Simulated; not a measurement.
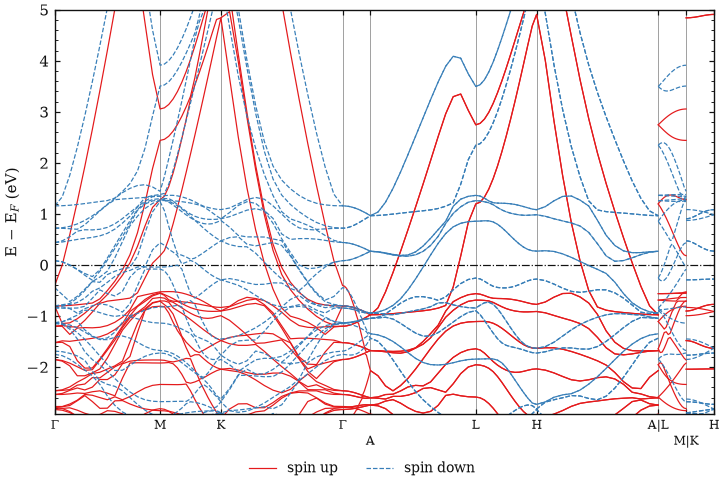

Band structure. Energies are counted from the Fermi level.

> Which of these calculations gave it?
A. Co, space group P6_3/mmc (No. 194), 4 atoms in the cell (a = 2.471 Å, c = 8.088 Å (hexagonal axes)); PBE
B. chalcopyrite-type MgGeP$_{2}$, space group I-42d, 8 atoms in the primitive cell (a = 5.759 Å, c = 10.624 Å (tetragonal axes)); PBE
C. CdI2-type MoS$_{2}$, space group P-3m1 (No. 164), 3 atoms in the cell (a = 3.227 Å, c = 6.312 Å (hexagonal axes)); HSEsol

A. A metal: bands cross the Fermi level along this path. At K the nearest levels lie 0.29 eV below and 0.47 eV above the Fermi level. A hexagonal (primitive) lattice: the path Γ–M–K–Γ–A–L–H–A|L–M|K–H runs through the special points of its Brillouin zone.

Level of theory: PBE, built-in PAW, collinear spin, ferromagnetic start, no spin-orbit coupling, 12×12×4 k mesh, 420 eV cutoff, Fermi-Dirac smearing of 0.05 eV.

The run ends ferromagnetic, with 6.61 μB a cell. The cell is at 5 GPa in this functional. Bands are joined in order of energy, so crossings between the computed points show as kinks or gaps.

Wall-clock times: PBE band structure (2 runs, 4 to 8 atoms), 18 to 24 s each on 2 to 4 threads; HSEsol band structure (3 atoms), 4.2 min on 2 threads. They ran on various Arm Neoverse and Intel Xeon processors. Each time covers all that its run computed. The hosts were shared with other jobs. The program was a development build.
